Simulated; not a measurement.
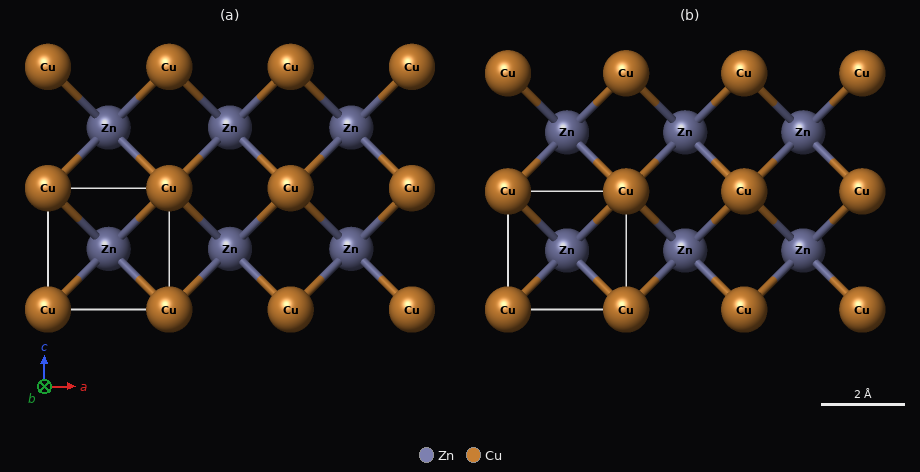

The structure of crystalline ZnCu (set up in Pm-3m) before (left) and after (right) a relaxation, at one scale.

The picture is a ball-and-stick view of the cell of the calculation, repeated 3 × 1 × 2 with one cell outlined, seen along the b axis.

The run lets cell and atoms move.

Method: Kohn-Sham DFT of a periodic cell, PBEsol with D3(BJ), built-in PAW.

Input file:
```yaml
crystal:
  lattice:
    - [2.945, 0.0, 0.0]
    - [0.0, 2.945, 0.0]
    - [0.0, 0.0, 2.945]
  atoms:
    - { symbol: Zn, position: [0.5, 0.5, 0.5] }
    - { symbol: Cu, position: [0.0, 0.0, 0.0] }
hamiltonian:
  xc: pbesol
  pseudopotentials: { kind: paw }
  dispersion: d3bj
kpoints:
  mp_grid: { grid: [9, 9, 9] }
scf:
  occupations: { method: fermi_dirac, width: 0.05 }
output:
  forces: true
  stress: true
  eigenvalues: true
relax:
  f_tol: 0.01
  max_steps: 40
  cell: { stress_tol: 0.05 }
```

Launched with:
```bash
dft run input.yaml --threads 2 --pin off --max-ram 5632MiB --backend cpu --events-out ev --progress --plain --runs-dir out
```

Q: What changed between the two?

A: No atom moves by more than 0.005 Å relative to the cell. The drawn cell changes as follows: a = b = c 2.945 → 2.867 Å (−2.6 %); the volume changes by −7.7 %. Some distances before and after: Cu–Zn 2.550 → 2.483 Å. The space group stays Pm-3m (No. 221). Over 3 accepted moves (4 points after the start) the energy falls by 34.0 meV per atom. All forces vanish by symmetry, so only the cell relaxes. Pressure: −10.22 GPa at the start and 0.02 GPa at the end. The SCF was repeated once at an unchanged geometry on a basis and grid sized afresh for the cell, which shifted the energy by 0.9 meV per atom at most. Cost: 1.7 s on 2 threads of AMD EPYC 9R45 96-Core Processor (Zen 5) (shared host), peak memory 0.38 GiB.
